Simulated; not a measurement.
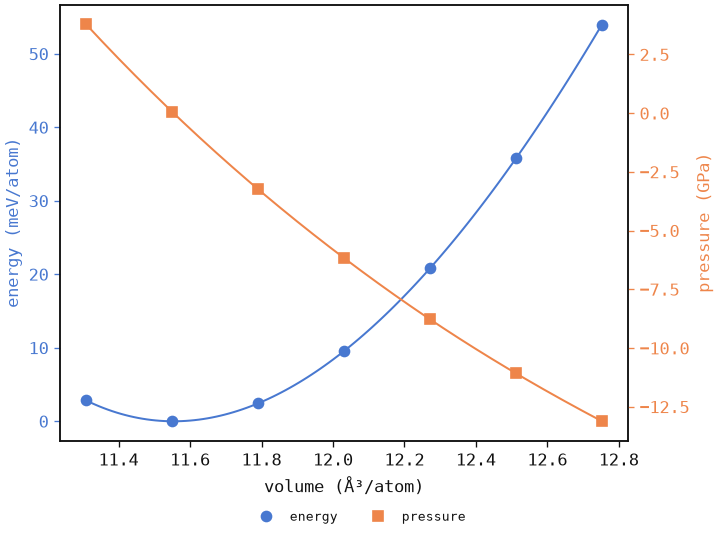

Plotted: energy and pressure against volume for AlCu₃, space group Pm-3m (No. 221).

Cell as given: a = 3.637 Å, b = 3.637 Å, c = 3.637 Å, α = 90.00°, β = 90.00°, γ = 90.00°; 4 atoms.

Computed with an electronic-structure code: plane-wave DFT, no spin polarisation; energies at scaled volumes of the given cell, shape and fractions fixed, counted from the fit's minimum, third-order Birch-Murnaghan fit. Level: LDA.

| setting | value |
| --- | --- |
| k mesh | 7×7×7 |
| occupations | Fermi–Dirac |
| smearing width | 0.05 eV |
| potentials | built-in PAW |
| wave cutoff | 420 eV |
| density cutoff | 1680 eV |

Give the values behind the plot as a table.

```json
{"volume (Å³/atom)": "11.31", "energy (meV/atom)": "2.83", "pressure (GPa)": "3.78"}
{"volume (Å³/atom)": "11.55", "energy (meV/atom)": "0.01", "pressure (GPa)": "0.06"}
{"volume (Å³/atom)": "11.79", "energy (meV/atom)": "2.43", "pressure (GPa)": "-3.24"}
{"volume (Å³/atom)": "12.03", "energy (meV/atom)": "9.55", "pressure (GPa)": "-6.17"}
{"volume (Å³/atom)": "12.27", "energy (meV/atom)": "20.82", "pressure (GPa)": "-8.78"}
{"volume (Å³/atom)": "12.51", "energy (meV/atom)": "35.78", "pressure (GPa)": "-11.08"}
{"volume (Å³/atom)": "12.75", "energy (meV/atom)": "53.98", "pressure (GPa)": "-13.12"}
```

Timing: a run of the LDA equation of state behind this (4 atoms in its input) took 11 s on 2 threads of Arm Neoverse V2. The host was shared, and the program was a development build.
